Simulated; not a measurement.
Structure data:

```
Ti Al
1.0
     3.17135    0.00000    0.00000
     0.00000    3.17135    0.00000
     0.00000    0.00000    3.17135
Ti Al
1 1
Cartesian
  0.0000 0.0000 0.0000
  1.5857 1.5857 1.5857
```

**Say what kind of structure these coordinates give.**

Its composition is TiAl. The lattice is primitive cubic and the space group Pm-3m (No. 221). In terms of structure types, this is caesium chloride (CsCl, B2) type. Cell content 1 Ti, 1 Al; Z = 1. Ti is linked to eight Al in a cubic arrangement at 2.75 Å. Al sits among eight Ti in a cubic arrangement at 2.75 Å. Some metal-metal contacts may not be counted. The bonds build a three-dimensional framework.

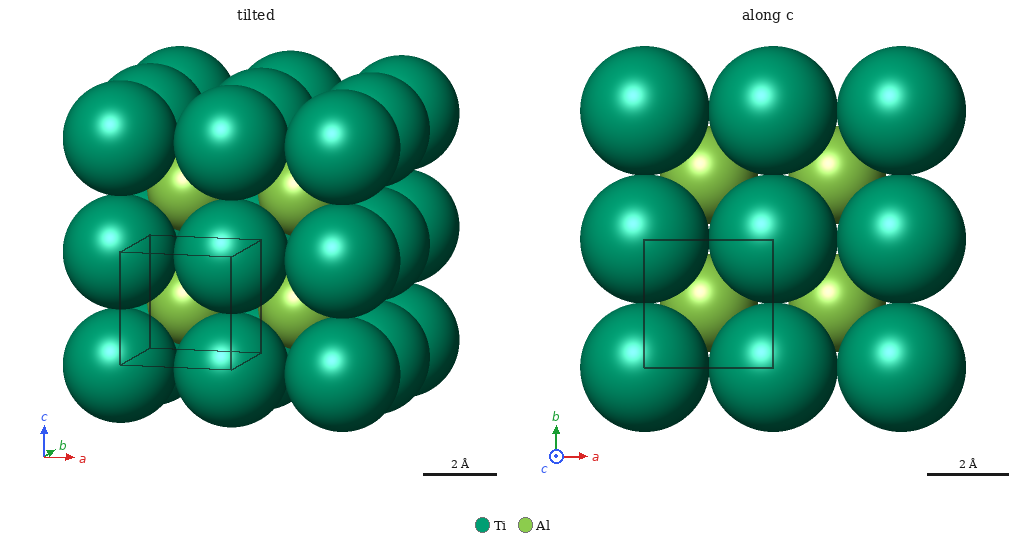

The structure above is drawn in space-filling style and viewed slightly off an axis and along the c axis. The structure is repeated 2×2×2 times; solid lines mark one conventional unit cell.

The cell started as a structure listed in the Materials Project. The geometry is the end of a relaxation with DFT r2SCAN, scalar-relativistic, plane waves, PAW.

Time and hardware: a run of the r2SCAN cell relaxation behind this (2 atoms in its input) took 16 s on 2 threads of Intel Xeon Platinum 8259CL (Skylake/Cascade Lake), with a peak memory of 0.47 GiB. The host was shared, and the program was a development build.
